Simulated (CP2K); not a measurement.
# Energy of AlAu along an even scaling of the cell

System: AlAu (2 atoms in the cell).
Method: Kohn-Sham DFT of a periodic cell, PBEsol, GTH-PBE with UZH-TZVP basis, no spin polarisation (CP2K 2026.2).

The 6 runs differ only in the geometry, by an even scaling of the cell at fixed fractional positions. The structure derives from a Materials Project entry.

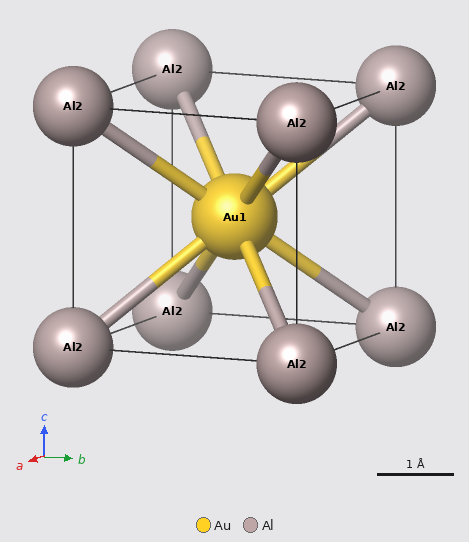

Figure 1. The structure of run 4 (ball-and-stick view of the cell of the calculation, seen slightly off an axis; atoms are numbered from 1 in the order of the input). An atom can appear more than once, as a periodic image.

### Input of run 4
```
&GLOBAL
  PROJECT alau_eos
  RUN_TYPE ENERGY_FORCE
  PRINT_LEVEL LOW
&END GLOBAL
&FORCE_EVAL
  METHOD QS
  STRESS_TENSOR ANALYTICAL
  &DFT
    BASIS_SET_FILE_NAME BASIS_MOLOPT_UZH
    POTENTIAL_FILE_NAME POTENTIAL_UZH
    WFN_RESTART_FILE_NAME previous-RESTART.kp
    &MGRID
      CUTOFF 500
      REL_CUTOFF 60
      NGRIDS 5
    &END MGRID
    &QS
      METHOD GPW
      EPS_DEFAULT 1.0E-10
    &END QS
    &KPOINTS
      SCHEME MONKHORST-PACK 8 8 8
      GAMMA_CENTERED T
      SYMMETRY T
      SYMMETRY_BACKEND SPGLIB
    &END KPOINTS
    &SCF
      SCF_GUESS RESTART
      EPS_SCF 1.0E-6
      MAX_SCF 100
      ADDED_MOS 13
      CHOLESKY OFF
      EPS_EIGVAL 1.0E-7
      &DIAGONALIZATION ON
        ALGORITHM STANDARD
      &END DIAGONALIZATION
      &MIXING ON
        METHOD BROYDEN_MIXING
        ALPHA 0.4
        BETA 1.5
        NBUFFER 8
      &END MIXING
      &SMEAR ON
        METHOD FERMI_DIRAC
        ELECTRONIC_TEMPERATURE [K] 580.226
      &END SMEAR
    &END SCF
    &XC
      &XC_FUNCTIONAL
        &GGA_X_PBE_SOL
        &END GGA_X_PBE_SOL
        &GGA_C_PBE_SOL
        &END GGA_C_PBE_SOL
      &END XC_FUNCTIONAL
    &END XC
    &PRINT
      &KPOINTS ON
      &END KPOINTS
      &MULLIKEN ON
      &END MULLIKEN
      &MO ON
        ENERGIES T
        OCCUPATION_NUMBERS T
        &EACH
          QS_SCF 0
        &END EACH
        ADD_LAST NUMERIC
      &END MO
    &END PRINT
  &END DFT
  &SUBSYS
    &CELL
      ABC 3.2452932315 3.2452932315 3.2452932315
      ALPHA_BETA_GAMMA 90.0000000000 90.0000000000 90.0000000000
      PERIODIC XYZ
    &END CELL
    &COORD
      SCALED
      Au  0.5000000000 0.5000000000 0.5000000000
      Al  0.0000000000 0.0000000000 0.0000000000
    &END COORD
    &KIND Au
      BASIS_SET TZVP-MOLOPT-PBE-GTH-q11
      POTENTIAL GTH-PBE-q11
    &END KIND
    &KIND Al
      BASIS_SET TZVP-MOLOPT-PBE-GTH-q3
      POTENTIAL GTH-PBE-q3
    &END KIND
    &PRINT
      &ATOMIC_COORDINATES ON
      &END ATOMIC_COORDINATES
      &CELL ON
      &END CELL
    &END PRINT
  &END SUBSYS
  &PRINT
    &FORCES ON
    &END FORCES
    &STRESS_TENSOR ON
    &END STRESS_TENSOR
  &END PRINT
&END FORCE_EVAL
```

Command:
```bash
OMP_NUM_THREADS=1 cp2k.psmp -i alau_eos.inp -o alau_eos.out
```

Run 2 differs from it as follows:
```diff
-      ABC 3.2452932315 3.2452932315 3.2452932315
+      ABC 3.1803698749 3.1803698749 3.1803698749
```

### Results, with one run withheld

```csv
run,volume per atom (Å³),"free energy per atom, from the lowest run given (meV)",pressure (GPa)
1,15.749,14.25,6.41
2,16.084,?,?
3,16.419,0.00,0.63
4,17.090,7.20,−3.86
5,17.425,17.14,−5.60
6,17.760,30.43,−7.08
```

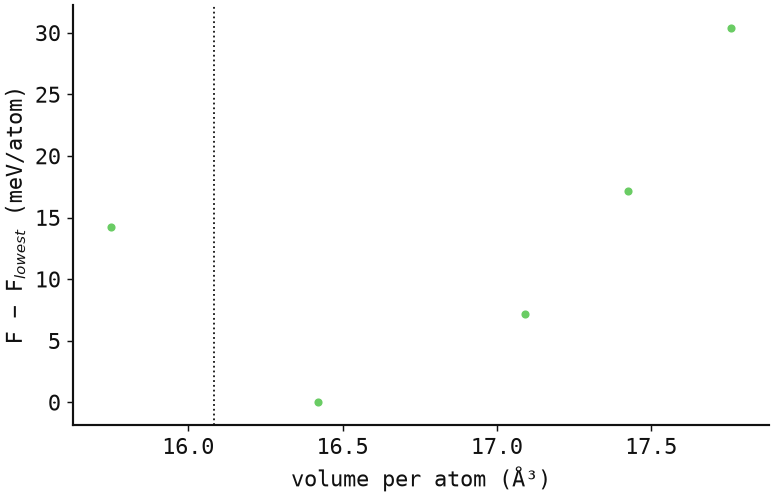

Figure 2. Free energy per atom of the runs given; the dotted line marks run 2.

What should run 2 give?

A cubic polynomial in V^(−2/3) (the Birch–Murnaghan form), fitted to the 5 runs given, misses them by at most 0.02 meV per atom. With x = V^(−2/3) − 0.15207 Å⁻², it reads F = 2.7368 − 2570.5 x + 5.6228e+05 x² + 4.1535e+06 x³ (meV per atom). At run 2 it gives 4.04 meV per atom, and the run itself gives 4.10. The slope of the fit gives a pressure −dF/dV of 3.34 GPa there, and the run prints 3.35 GPa. The fit has its minimum at 16.499 Å³ per atom, where V d²F/dV² gives 121 GPa: the bulk modulus at this level, since symmetry fixes the shape and the positions.

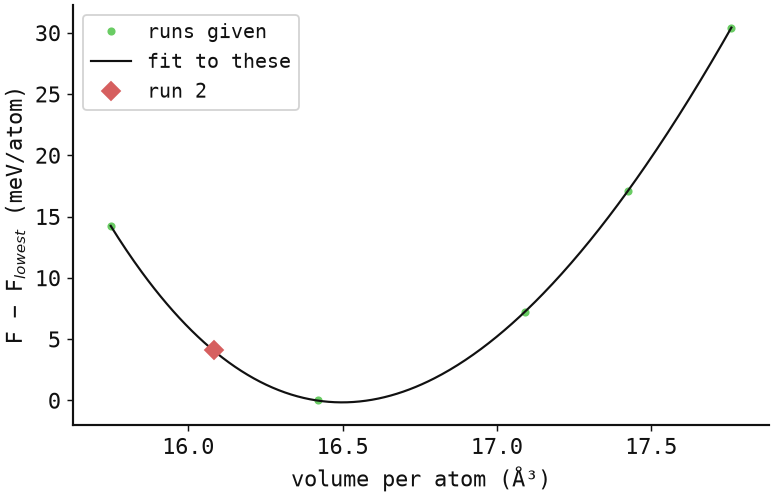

Figure 3. The fit and the withheld run.

### Some lines of the output (run 2)
```
[...]
  Step     Update method      Time    Convergence         Total energy    Change
  Fermi energy:                                                 0.37694520009454
  Total energy:                                               -35.18086876809527
  Total energy (extrapolated to T->0):                        -35.18072612983748
 MO| E(Fermi):            0.376945 a.u.         10.257201 eV
 MO| Band gap:            0.074261 a.u.          2.020740 eV
 MO| Band gap:            0.129756 a.u.          3.530854 eV
 MO| Band gap:            0.131227 a.u.          3.570860 eV
 MO| Band gap:            0.128968 a.u.          3.509398 eV
 MO| Band gap:            0.236775 a.u.          6.442982 eV
 MO| Band gap:            0.239565 a.u.          6.518908 eV
 MO| Band gap:            0.132342 a.u.          3.601198 eV
 MO| Band gap:            0.327136 a.u.          8.901820 eV
 MO| Band gap:            0.128349 a.u.          3.492547 eV
```

Notes: Spin–orbit coupling is left out, which matters for Au.

Run times: 6 timed runs behind this (PBEsol single point; inputs of 2 atoms) took 49 to 73 s of wall time each (median 70 s), on one thread of Arm Neoverse V1. The hosts were shared with other jobs.
